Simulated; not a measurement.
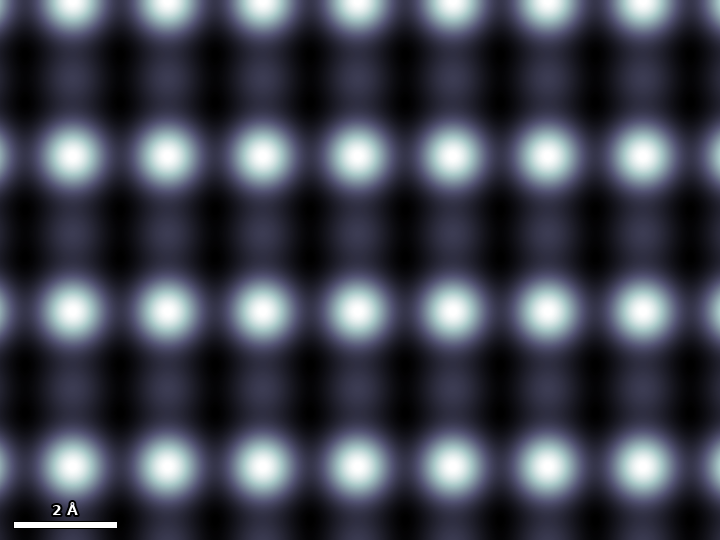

Z-contrast image of a crystal. Simulation: incoherent imaging, intensity Z^1.7 per atom, probe width 1.01 Å, thin sample. The display is stretched by a gamma of 0.8; percentages refer to the linear signal.

What two-dimensional lattice does the image show, and how large is its cell?

The pattern repeats on a rectangular net of 1.8 × 3.0 Å.

Which plane group does this projection have?

p2mm: mirror lines in two perpendicular directions, with twofold points where they cross.

How many columns does the smallest repeating cell hold, and how many levels of brightness?

2 columns in the primitive cell of 5.6 Å², with 2 levels of brightness (about 100, 20 % of the brightest, counted from the darkest point).

The crystal is ZrS (Fm-3m, No. 225) seen along [211]. Structure: coordinates from a relaxation with DFT, PAW plane waves, r2scan.

The run behind this (2 atoms in its input) needed 20 s on 2 threads of Arm Neoverse V1. Launch command: `dft run input.yaml --threads 2 --pin off --max-ram 3584MiB --backend cpu --events-out ev --progress --plain --runs-dir out`. The host was shared with other jobs. The program was a development build.
